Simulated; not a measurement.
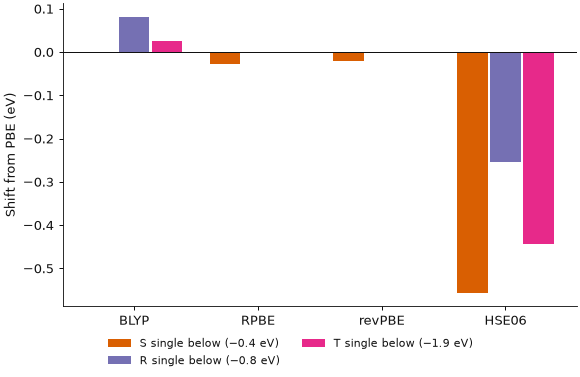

Levels near the Fermi level of GaAs, space group Imm2, 2 atoms in the primitive cell (a = 3.91 Å, b = 3.91 Å, c = 3.91 Å, α = 101.29°, β = 95.33°, γ = 135.34°), a metal, by five methods on one cell, as shifts from PBE. Each level is counted from the Fermi level of its run and named by k point, degeneracy (spin aside) and side; the legend gives its PBE energy. In reduced coordinates of the cell that was run, S is (0, 0, 0.5), R is (0.5, 0, 0) and T is (0, 0.5, 0).

> Which method departs most from PBE, and how?

HSE06: it moves S single below by −0.56 eV, R single below by −0.26 eV and T single below by −0.44 eV. Exact exchange pushes filled levels down from the Fermi level and so widens the occupied bands. At these levels the other methods stay within 0.08 eV of PBE.

| method | S single below (eV) | R single below (eV) | T single below (eV) |
| --- | --- | --- | --- |
| BLYP | −0.36 | −0.74 | −1.86 |
| PBE | −0.36 | −0.82 | −1.89 |
| RPBE | −0.39 | −0.82 | −1.89 |
| revPBE | −0.38 | −0.82 | −1.89 |
| HSE06 | −0.91 | −1.07 | −2.33 |

Settings. BLYP: built-in PAW, 10×10×10 k mesh, 420 eV cutoff, Fermi-Dirac smearing of 0.05 eV. PBE: built-in PAW, 10×10×10 k mesh, 420 eV cutoff, Fermi-Dirac smearing of 0.05 eV. RPBE: built-in PAW, 10×10×10 k mesh, 420 eV cutoff, Fermi-Dirac smearing of 0.05 eV. revPBE: built-in PAW, 10×10×10 k mesh, 420 eV cutoff, Fermi-Dirac smearing of 0.05 eV. HSE06: built-in PAW, 6×6×6 k mesh, 420 eV cutoff, Fermi-Dirac smearing of 0.05 eV. No run carries moments or holds spin-orbit coupling.

Spin-orbit coupling is left out, which matters for As. The usual form of GaAs is zincblende. BLYP, RPBE, revPBE and HSE06: the PAW data sets were made with another functional. HSE06: the k mesh is coarse, so the values aren't converged, least of all with exact exchange. The meshes or smearings differ, which moves the Fermi levels.

Wall-clock times with 2 atoms in the input: revPBE band structure, 4.8 s on 2 threads; PBE single point, 5.3 s on 2 threads; BLYP band structure, 5.6 s on 2 threads; RPBE band structure, 6 s on 2 threads; HSE06 single point, 23 s on one NVIDIA H100 GPU, with 2 threads. They ran on 2 threads of various AMD EPYC, Arm Neoverse and Intel Xeon processors, plus one NVIDIA H100 GPU for one of the runs. Each time covers all that its run computed. The hosts were shared with other jobs. The program was a development build.
